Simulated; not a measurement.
**Geometry relaxation of SbSi$_{15}$C$_{16}$ (part 3 of 3)**

SbSi$_{15}$C$_{16}$ (defect cell, 32 atoms in the cell); DFT PBEsol, scalar-relativistic, plane waves, PAW, spin-polarised; cutoff 420 eV, 2×2×2 k-mesh, Gaussian smearing of 0.02 eV, collinear spins. The structure derives from a Materials Project entry. It belongs to a series of runs on one base structure; here: Sb_Si, charge +0, atoms relaxed at the host's cell.

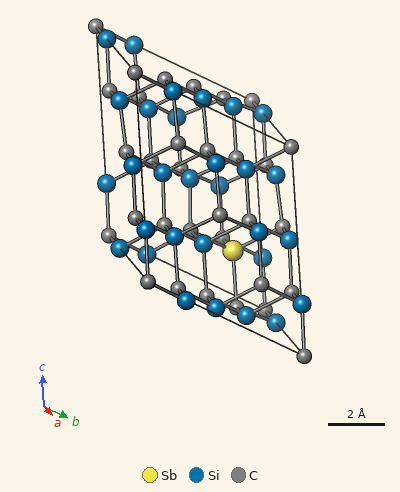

*The geometry at step 3 of the log (ball-and-stick view of the cell of the calculation, seen slightly off an axis).*

## Trajectory as extended XYZ, continued
```
32
Lattice="-4.3568 -4.3568 4.3568 4.3568 -4.3568 -4.3568 4.3568 4.3568 4.3568" Properties=species:S:1:pos:R:3:forces:R:3 step=2 energy=-19681.57413
Sb    3.2676   -3.2676   -1.0892    0.0000   0.0000   0.0000
Si    5.4791   -1.0561   -1.0922   -0.0705  -0.0705   0.0108
Si    1.0561   -3.2646    1.1223    0.0705  -0.0108  -0.0705
Si    3.2646   -1.0561    1.1223    0.0108  -0.0705  -0.0705
Si    5.4129    1.0862    1.0561    0.0705   0.0108   0.0705
Si    3.2676   -3.2676    3.2676    0.0000   0.0000   0.0000
Si    1.0561   -5.4791   -1.0922    0.0705   0.0705   0.0108
Si    1.1223    1.0922    1.0561   -0.0705  -0.0108   0.0705
Si   -1.0892   -3.2676    3.2676    0.0000   0.0000   0.0000
Si    1.1223   -1.1223    3.2706   -0.0705   0.0705  -0.0108
Si    3.2676    1.0892    3.2676    0.0000   0.0000   0.0000
Si    1.0561   -1.0561   -1.0862    0.0705  -0.0705  -0.0108
Si   -1.0862   -5.4129    1.0561   -0.0108  -0.0705   0.0705
Si   -1.0862   -1.1223    5.4791   -0.0108   0.0705  -0.0705
Si    1.1223    1.0862    5.4791   -0.0705   0.0108  -0.0705
Si   -1.0922   -1.1223    1.0561    0.0108   0.0705   0.0705
C     2.1025   -2.1025    0.0759   -0.5979   0.5979   0.5979
C     4.3420   -0.0122   -0.0148    0.0356   0.1335   0.0356
C    -0.0148   -2.1662    2.1932    0.0356  -0.1335  -0.0356
C     2.1662    0.0148    2.1932    0.1335  -0.0356  -0.0356
C     4.3690    2.1636    2.1932   -0.1335   0.0356  -0.0356
C     2.1932   -2.1932    4.3690   -0.0356   0.0356  -0.1335
C     0.0122   -4.3420   -0.0148   -0.1335  -0.0356   0.0356
C     0.0759   -6.4593    2.1025    0.5979   0.5979  -0.5979
C    -2.1636   -2.1662    4.3420   -0.0356  -0.1335   0.0356
C     0.0759   -0.0759    4.4327    0.5979  -0.5979   0.5979
C     2.1662    2.1636    4.3420    0.1335   0.0356   0.0356
C    -0.0148    0.0148    0.0122    0.0356  -0.0356  -0.1335
C    -2.1636   -4.3690    2.1932   -0.0356   0.1335  -0.0356
C     2.1932   -4.3420    2.1662   -0.0356  -0.0356   0.1335
C     4.3420   -2.1932    2.1662    0.0356   0.0356   0.1335
C     2.1025   -4.4327   -2.2543   -0.5979  -0.5979  -0.5979
32
Lattice="-4.3568 -4.3568 4.3568 4.3568 -4.3568 -4.3568 4.3568 4.3568 4.3568" Properties=species:S:1:pos:R:3:forces:R:3 step=3 energy=-19681.65881
Sb    3.2676   -3.2676   -1.0892    0.0000   0.0000   0.0000
Si    5.4809   -1.0543   -1.0851   -0.0438  -0.0438  -0.0175
Si    1.0543   -3.2717    1.1241    0.0438   0.0175  -0.0438
Si    3.2717   -1.0543    1.1241   -0.0175  -0.0438  -0.0438
Si    5.4111    1.0933    1.0543    0.0438  -0.0175   0.0438
Si    3.2676   -3.2676    3.2676    0.0000   0.0000   0.0000
Si    1.0543   -5.4809   -1.0851    0.0438   0.0438  -0.0175
Si    1.1241    1.0851    1.0543   -0.0438   0.0175   0.0438
Si   -1.0892   -3.2676    3.2676    0.0000   0.0000   0.0000
Si    1.1241   -1.1241    3.2635   -0.0438   0.0438   0.0175
Si    3.2676    1.0892    3.2676    0.0000   0.0000   0.0000
Si    1.0543   -1.0543   -1.0933    0.0438  -0.0438   0.0175
Si   -1.0933   -5.4111    1.0543    0.0175  -0.0438   0.0438
Si   -1.0933   -1.1241    5.4809    0.0175   0.0438  -0.0438
Si    1.1241    1.0933    5.4809   -0.0438  -0.0175  -0.0438
Si   -1.0851   -1.1241    1.0543   -0.0175   0.0438   0.0438
C     2.0825   -2.0825    0.0959   -0.0894   0.0894   0.0894
C     4.3436   -0.0052   -0.0132   -0.0232   0.0093  -0.0232
C    -0.0132   -2.1732    2.1916   -0.0232  -0.0093   0.0232
C     2.1732    0.0132    2.1916    0.0093   0.0232   0.0232
C     4.3620    2.1652    2.1916   -0.0093  -0.0232   0.0232
C     2.1916   -2.1916    4.3620    0.0232  -0.0232  -0.0093
C     0.0052   -4.3436   -0.0132   -0.0093   0.0232  -0.0232
C     0.0959   -6.4393    2.0825    0.0894   0.0894  -0.0894
C    -2.1652   -2.1732    4.3436    0.0232  -0.0093  -0.0232
C     0.0959   -0.0959    4.4527    0.0894  -0.0894   0.0894
C     2.1732    2.1652    4.3436    0.0093  -0.0232  -0.0232
C    -0.0132    0.0132    0.0052   -0.0232   0.0232  -0.0093
C    -2.1652   -4.3620    2.1916    0.0232   0.0093   0.0232
C     2.1916   -4.3436    2.1732    0.0232   0.0232   0.0093
C     4.3436   -2.1916    2.1732   -0.0232  -0.0232   0.0093
C     2.0825   -4.4527   -2.2743   -0.0894  -0.0894  -0.0894
32
Lattice="-4.3568 -4.3568 4.3568 4.3568 -4.3568 -4.3568 4.3568 4.3568 4.3568" Properties=species:S:1:pos:R:3:forces:R:3 step=4 energy=-19681.66122
Sb    3.2676   -3.2676   -1.0892    0.0000   0.0000   0.0000
Si    5.4806   -1.0546   -1.0854   -0.0193  -0.0193  -0.0050
Si    1.0546   -3.2714    1.1238    0.0193   0.0050  -0.0193
Si    3.2714   -1.0546    1.1238   -0.0050  -0.0193  -0.0193
Si    5.4113    1.0930    1.0546    0.0193  -0.0050   0.0193
Si    3.2676   -3.2676    3.2676    0.0000   0.0000   0.0000
Si    1.0546   -5.4806   -1.0854    0.0193   0.0193  -0.0050
Si    1.1238    1.0854    1.0546   -0.0193   0.0050   0.0193
Si   -1.0892   -3.2676    3.2676    0.0000   0.0000   0.0000
Si    1.1238   -1.1238    3.2638   -0.0193   0.0193   0.0050
Si    3.2676    1.0892    3.2676    0.0000   0.0000   0.0000
Si    1.0546   -1.0546   -1.0930    0.0193  -0.0193   0.0050
Si   -1.0930   -5.4113    1.0546    0.0050  -0.0193   0.0193
Si   -1.0930   -1.1238    5.4806    0.0050   0.0193  -0.0193
Si    1.1238    1.0930    5.4806   -0.0193  -0.0050  -0.0193
Si   -1.0854   -1.1238    1.0546   -0.0050   0.0193   0.0193
C     2.0792   -2.0792    0.0992   -0.0097   0.0097   0.0097
C     4.3430   -0.0050   -0.0138   -0.0137  -0.0017  -0.0137
C    -0.0138   -2.1734    2.1922   -0.0137   0.0017   0.0137
C     2.1734    0.0138    2.1922   -0.0017   0.0137   0.0137
C     4.3618    2.1646    2.1922    0.0017  -0.0137   0.0137
C     2.1922   -2.1922    4.3618    0.0137  -0.0137   0.0017
C     0.0050   -4.3430   -0.0138    0.0017   0.0137  -0.0137
C     0.0992   -6.4360    2.0792    0.0097   0.0097  -0.0097
C    -2.1646   -2.1734    4.3430    0.0137   0.0017  -0.0137
C     0.0992   -0.0992    4.4560    0.0097  -0.0097   0.0097
C     2.1734    2.1646    4.3430   -0.0017  -0.0137  -0.0137
C    -0.0138    0.0138    0.0050   -0.0137   0.0137   0.0017
C    -2.1646   -4.3618    2.1922    0.0137  -0.0017   0.0137
C     2.1922   -4.3430    2.1734    0.0137   0.0137  -0.0017
C     4.3430   -2.1922    2.1734   -0.0137  -0.0137  -0.0017
C     2.0792   -4.4560   -2.2776   -0.0097  -0.0097  -0.0097
```

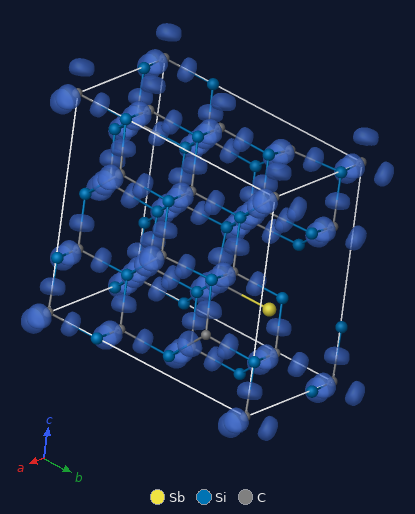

*Isosurface of the electron localisation function at 0.85 (blue), seen slightly off an axis. Core shells and regions of very low density are left out. Sticks mark near contacts. The outline is the calculation cell.*

The ELF exceeds this value in 60 regions between bonded C–Si atoms (shared pairs), counted in one cell of 32 atoms. Along the contacts the grid gives the following. Sb–C (2.06 Å): the ELF is about 0.50 at the midpoint. The plotted fields are those of the smooth pseudo-waves, so they aren't physical inside the PAW spheres.

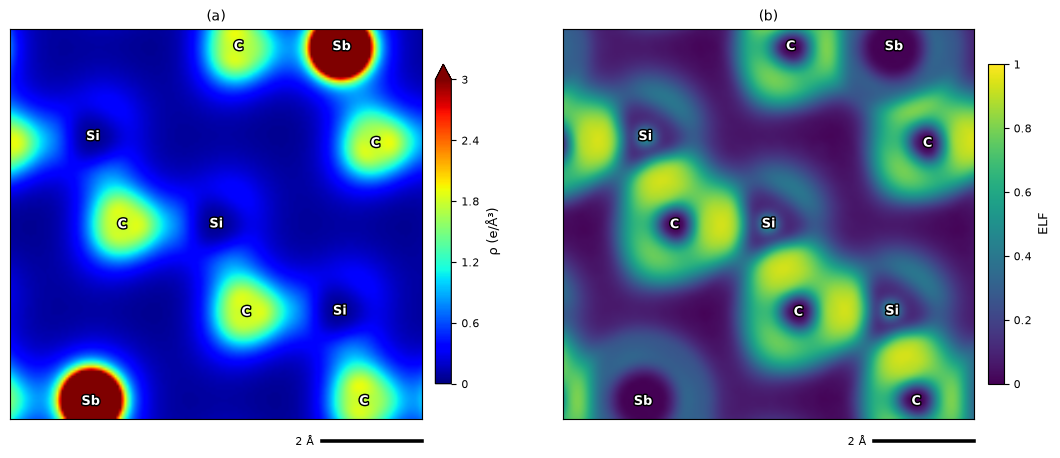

*(a) valence electron density; (b) ELF on the (010) plane of the calculation cell.*

The section cuts through Sb, Si and C sites. Si–C (1.88 Å): ρ is about 0.9 e/Å³ halfway; the ELF peaks at about 0.95 between the atoms, which marks localised, shared-pair bonding. Sb–C (2.06 Å): ρ is about 0.83 e/Å³ halfway; the ELF is about 0.50 at the midpoint. Away from the nuclei the density in this plane falls to 0.05 e/Å³ at its lowest.

The run was set up as follows.

## Input file
```yaml
crystal:
  lattice:
    - [-4.3567947592, -4.3567947592, 4.3567947592]
    - [4.3567947592, -4.3567947592, -4.3567947592]
    - [4.3567947592, 4.3567947592, 4.3567947592]
  atoms:
    - { symbol: Sb, position: [0.25, 0.75, 0.25], spin: 0.2 }
    - { symbol: Si, position: [0.0, 0.75, 0.5] }
    - { symbol: Si, position: [0.5, 0.5, 0.25] }
    - { symbol: Si, position: [0.25, 0.5, 0.5] }
    - { symbol: Si, position: [0.0, 0.5, 0.75] }
    - { symbol: Si, position: [0.75, 0.75, 0.75] }
    - { symbol: Si, position: [0.5, 0.75, 0.0] }
    - { symbol: Si, position: [0.0, 0.0, 0.25] }
    - { symbol: Si, position: [0.75, 0.25, 0.25] }
    - { symbol: Si, position: [0.5, 0.25, 0.5] }
    - { symbol: Si, position: [0.25, 0.25, 0.75] }
    - { symbol: Si, position: [0.0, 0.25, 0.0] }
    - { symbol: Si, position: [0.75, 0.5, 0.0] }
    - { symbol: Si, position: [0.75, 0.0, 0.5] }
    - { symbol: Si, position: [0.5, 0.0, 0.75] }
    - { symbol: Si, position: [0.25, 0.0, 0.0] }
    - { symbol: C, position: [0.25, 0.5, 0.25], spin: 0.2 }
    - { symbol: C, position: [0.0, 0.5, 0.5] }
    - { symbol: C, position: [0.5, 0.25, 0.25] }
    - { symbol: C, position: [0.25, 0.25, 0.5] }
    - { symbol: C, position: [0.0, 0.25, 0.75] }
    - { symbol: C, position: [0.75, 0.5, 0.75] }
    - { symbol: C, position: [0.5, 0.5, 0.0] }
    - { symbol: C, position: [1.0, 0.75, 0.25], spin: 0.2 }
    - { symbol: C, position: [0.75, 0.0, 0.25] }
    - { symbol: C, position: [0.5, 0.0, 0.5], spin: 0.2 }
    - { symbol: C, position: [0.25, 0.0, 0.75] }
    - { symbol: C, position: [0.0, 0.0, 0.0] }
    - { symbol: C, position: [0.75, 0.25, 0.0] }
    - { symbol: C, position: [0.75, 0.75, 0.5] }
    - { symbol: C, position: [0.5, 0.75, 0.75] }
    - { symbol: C, position: [0.25, 0.75, 0.0], spin: 0.2 }
  host:
    lattice:
      - [0.0, 2.1783973796, 2.1783973796]
      - [2.1783973796, 0.0, 2.1783973796]
      - [2.1783973796, 2.1783973796, 0.0]
    atoms:
      - { symbol: Si, position: [0.25, 0.25, 0.25] }
      - { symbol: C, position: [0.0, 0.0, 0.0] }
basis:
  ecutwfc: 420
  xc_grid: 2
kpoints:
  mp_grid: { grid: [2, 2, 2], shift: [0.5, 0.5, 0.5] }
hamiltonian:
  xc: pbesol
scf:
  occupations: { method: gaussian, width: 0.02 }
  lower_state_search: "off"
output:
  forces: true
  stress: false
  eigenvalues: true
  populations: true
  charged_corrections:
    defect_position: [0.25, 0.75, 0.25]
    epsilon: [[10.4361, 0.0, 0.0], [0.0, 10.4361, 0.0], [0.0, 0.0, 10.4361]]
  write_density: true
  write_potential: true
  elf: true
  volumetric_format: npy
magnetization:
  spin_polarized: true
relax:
  adjacent_minimum: "off"
  f_tol: 0.03
  max_steps: 40
```

Launch command:
```bash
dft run input.yaml --threads 8 --pin off --max-ram 16384MiB --backend cpu --events-out ev --progress --plain --runs-dir out
```

## Results in brief

| quantity | value |
| --- | --- |
| outcome | converged |
| electrons treated | 139 |
| free energy | −19681.6612 eV |
| Fermi energy | 11.958 eV |
| gap on the k-point mesh | none (metallic) |
| net moment of the cell | 0.50 μB |
| integrated absolute moment | 0.52 μB |
| final volume | 330.80 Å³ |
| largest force (length of the vector) at the end | 0.028 eV/Å |
| hardware | 8 threads of Arm Neoverse N1, 24 GiB of memory available, shared host |
| wall time | 26 s (CPU time 3.2 min) |
| peak memory | 1 GiB |

The k-point mesh may be coarse for a cell of this size, so the results may not be converged.
